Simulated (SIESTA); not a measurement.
## CdO: 7 runs along one coordinate

System: CdO (Fm-3m, 2 atoms in the cell).
Method: Kohn-Sham DFT of a periodic cell, LDA, PseudoDojo 0.4 standard, converted to PSML, no spin polarisation (SIESTA 5.4.2).

The 7 runs differ only in the geometry, by an even scaling of the cell at fixed fractional positions. The structure derives from an entry of the Crystallography Open Database.

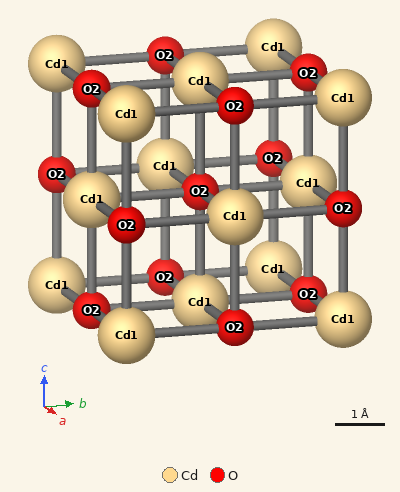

Figure 1. The structure of run 4 (ball-and-stick view of the cell 4 times as large as that of the calculation, set on its symmetry axes, seen slightly off an axis; atoms are numbered from 1 in the order of the input). An atom can appear more than once, as a periodic image.

## Input of run 4
```
SystemName                      Monteponite
SystemLabel                     CdO
NumberOfSpecies                 2
NumberOfAtoms                   2
%block ChemicalSpeciesLabel
  1  48 Cd
  2   8 O
%endblock ChemicalSpeciesLabel

LatticeConstant                 1.0 Ang
%block LatticeVectors
     0.0000000000     2.3495000000     2.3495000000
     2.3495000000     0.0000000000     2.3495000000
     2.3495000000     2.3495000000     0.0000000000
%endblock LatticeVectors
AtomicCoordinatesFormat         Fractional
%block AtomicCoordinatesAndAtomicSpecies
     0.0000000000     0.0000000000     0.0000000000  1  Cd
     0.5000000000     0.5000000000     0.5000000000  2  O
%endblock AtomicCoordinatesAndAtomicSpecies

%block kgrid.MonkhorstPack
   10   0   0  0.0
    0  10   0  0.0
    0   0  10  0.0
%endblock kgrid.MonkhorstPack
XC.Functional                   LDA
XC.Authors                      PW92
PAO.BasisSize                   DZP
PAO.EnergyShift                 0.003 Ry
Mesh.Cutoff                     800 Ry
OccupationFunction              FD
ElectronicTemperature           0.05 eV
MaxSCFIterations                120
SCF.MustConverge                false
SCF.Mixer.Method                Pulay
SCF.Mixer.Weight                0.25
SCF.Mixer.History               8
SCF.DM.Tolerance                5.0e-05
SCF.H.Tolerance                 1.0e-03 eV
WriteForces                     true
Charge.Mulliken                 end
BandLinesScale                  ReciprocalLatticeVectors
%block BandLines
    1    0.000000   0.000000   0.000000  \Gamma
   12    0.500000   0.000000   0.500000  X
    6    0.500000   0.250000   0.750000  W
    4    0.375000   0.375000   0.750000  K
   13    0.000000   0.000000   0.000000  \Gamma
   11    0.500000   0.500000   0.500000  L
    8    0.625000   0.250000   0.625000  U
    4    0.500000   0.250000   0.750000  W
    9    0.500000   0.500000   0.500000  L
    8    0.375000   0.375000   0.750000  K
    1    0.625000   0.250000   0.625000  U
    4    0.500000   0.000000   0.500000  X
%endblock BandLines
%block PAO.Basis
  Cd 5
  n=4 0 2
    2.630 0.000
  n=5 0 2
    7.445 0.000
  n=4 1 2
    2.973 0.000
  n=5 1 1
    7.445
  n=4 2 2
    4.594 0.000
%endblock PAO.Basis
```

Command:
```bash
siesta CdO.fdf > CdO.out 2>&1
```

Run 3 has the same physical settings and fractional positions; its lattice vectors (Å) are:
```
   0.000000    2.333731    2.333731
   2.333731    0.000000    2.333731
   2.333731    2.333731    0.000000
```

## Results, with one run withheld

```tsv
run	volume per atom (Å³)	free energy per atom, from the lowest run given (meV)	pressure (GPa)
1	12.191	5.05	5.11
2	12.451	0.00	1.19
3	12.710	?	?
4	12.970	6.90	−5.15
5	13.229	17.51	−7.87
6	13.488	32.35	−10.36
7	13.748	50.82	−12.42
```

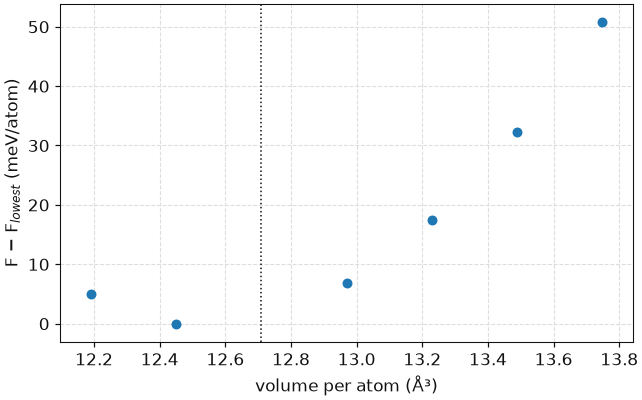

Figure 2. Free energy per atom of the runs given; the dotted line marks run 3.

Estimate the energy of run 3 from the others.

A cubic polynomial in V^(−2/3) (the Birch–Murnaghan form), fitted to the 6 runs given, misses them by at most 0.04 meV per atom. With x = V^(−2/3) − 0.18093 Å⁻², it reads F = 7.6763 − 3686.7 x + 4.2047e+05 x² + 7.8545e+05 x³ (meV per atom). At run 3 it gives 0.83 meV per atom, and the run itself gives 0.87. The slope of the fit gives a pressure −dF/dV of −2.18 GPa there, and the run prints −2.21 GPa. The fit has its minimum at 12.541 Å³ per atom, where V d²F/dV² gives 168 GPa: the bulk modulus at this level, since symmetry fixes the shape and the positions.

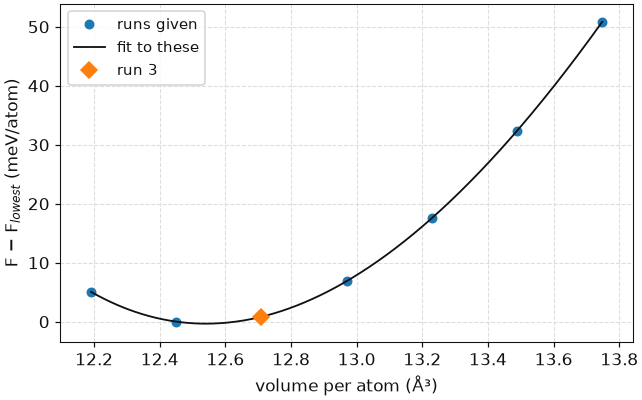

Figure 3. The fit and the withheld run.

## Some lines of the output (run 3)
```
[...]
outcell: Cell volume (Ang**3)        :     25.4204
stepf: Fermi-Dirac step function
siesta: Etot    =     -5214.219706
siesta: FreeEng =     -5214.219768
        iscf     Eharris(eV)        E_KS(eV)     FreeEng(eV)     dDmax    Ef(eV) dHmax(eV)
siesta: E_KS(eV) =            -5218.3926
siesta: E_KS - E_eggbox =     -5218.3926
siesta: Etot    =     -5218.392589
siesta: FreeEng =     -5218.393123
siesta:         Fermi =      -5.348536
siesta: Cell volume =         25.420402 Ang**3
    Orbital volume contribution        =           1.151705 eV
```

Notes: Points of doubt noted for this run: mulliken charges of long orbitals. With a small basis of atomic orbitals these values can differ much from converged plane-wave results.

Wall times with 2 atoms in the input: LDA single point (6 runs), 17 to 20 s each; LDA band structure, 19 s. They ran on one thread of AMD EPYC 9R45 (Zen 5). The times give a sense of scale, and aren't a controlled comparison. The hosts were shared with other jobs, which can slow a run.
